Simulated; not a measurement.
## Electronic structure of Ba₃NaN in real space

The calculation's input:

```
crystal:
  lattice:
    - [8.5433945427, 0.0, 0.0]
    - [-4.2716972714, 7.3987967086, 0.0]
    - [0.0, 0.0, 6.98639627]
  atoms:
    - { symbol: Na, position: [0.33333333, 0.66666667, 0.25] }
    - { symbol: Na, position: [0.66666667, 0.33333333, 0.75] }
    - { symbol: Ba, position: [0.71339412, 0.85669706, 0.75] }
    - { symbol: Ba, position: [0.85669706, 0.14330294, 0.25] }
    - { symbol: Ba, position: [0.14330294, 0.28660588, 0.75] }
    - { symbol: Ba, position: [0.85669706, 0.71339412, 0.25] }
    - { symbol: Ba, position: [0.28660588, 0.14330294, 0.25] }
    - { symbol: Ba, position: [0.14330294, 0.85669706, 0.75] }
    - { symbol: "N", position: [0.0, 0.0, 0.0] }
    - { symbol: "N", position: [0.0, 0.0, 0.5] }
basis:
  ecutwfc: 420
kpoints:
  mp_grid: { grid: [6, 6, 6] }
hamiltonian:
  xc: pbe
scf:
  occupations: { method: gaussian, width: 0.1 }
output:
  forces: true
  stress: true
  eigenvalues: true
  write_density: true
  write_potential: true
  elf: true
  volumetric_format: npy
relax:
  adjacent_minimum: "off"
  f_tol: 0.01
  max_steps: 80
  cell: { stress_tol: 0.05 }
```

Launched as:

```sh
dft run input.yaml --threads 1 --pin off --max-ram 2560MiB --backend cpu --events-out ev --progress --plain --runs-dir out
```

Below, planes, directions and counts refer to the conventional cell (a = 8.50 Å, b = 8.50 Å, c = 6.94 Å, α = 90.00°, β = 90.00°, γ = 120.00°).

The fields are those of the run's last geometry, not of the input's.

Space group P6₃/mmc; a cell that goes back to a database of computed crystals (as listed there, or changed since), not necessarily the ambient phase; started from the database_194 prototype, which need not be the ambient phase.

Computed with an electronic-structure code, DFT PBE, scalar-relativistic, plane waves, PAW.

In a PAW calculation such maps are meaningful between the atoms, not at the nuclei.

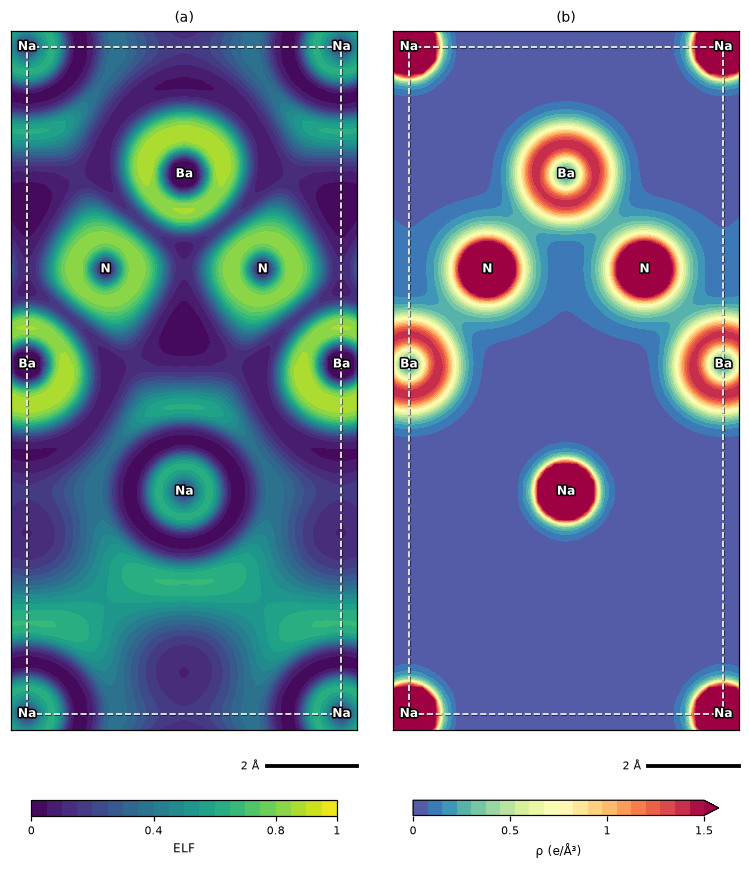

Figure 1. (a) ELF; (b) valence charge density (pseudo) on the (110) plane of the conventional cell.

Q: What do the fields say about this system?

A: Atoms in the plane: Na, Ba and N. Ba–N (2.72 Å): ρ is about 0.27 e/Å³ halfway; the ELF is about 0.20 at the midpoint: no shared electron pair shows on this line. Ba–Na (4.47 Å): ρ is about 0.03 e/Å³ halfway; the ELF is about 0.15 at the midpoint; no localised pair shows between them. Between the atoms the lowest density in this plane is 0.01 e/Å³. The features right at Na and Ba lie inside the PAW spheres, where the map follows smoothed inner orbitals and isn't to be read closely.

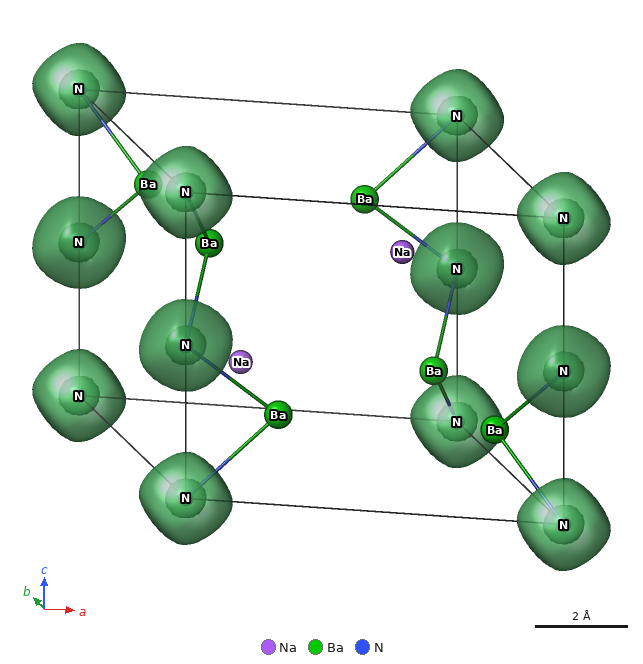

Figure 2. Isosurface of the electron localisation function at 0.7 (green), seen slightly off an axis. Only the valence region is drawn (cores and ρ < 0.01 e/Å³ removed). Sticks mark near contacts.

Q: Describe the localisation domains.

A: The ELF exceeds this value in two regions wrapped around N (the valence shell of each), counted in one cell of 10 atoms. Any copies at cell faces, edges or corners count once.


 Ba–Na (4.27 Å): the ELF is about 0.30 at the midpoint.

Q: Does the calculation make it a metal, or give it a gap?

A: It is metallic or semimetallic at this level of theory: no gap opens.

A run of the PBE cell relaxation behind this (10 atoms in its input) took 8.8 min on one thread of Arm Neoverse V1, with a peak memory of 0.92 GiB. The host was shared, so the time is rough. The program was a development build.
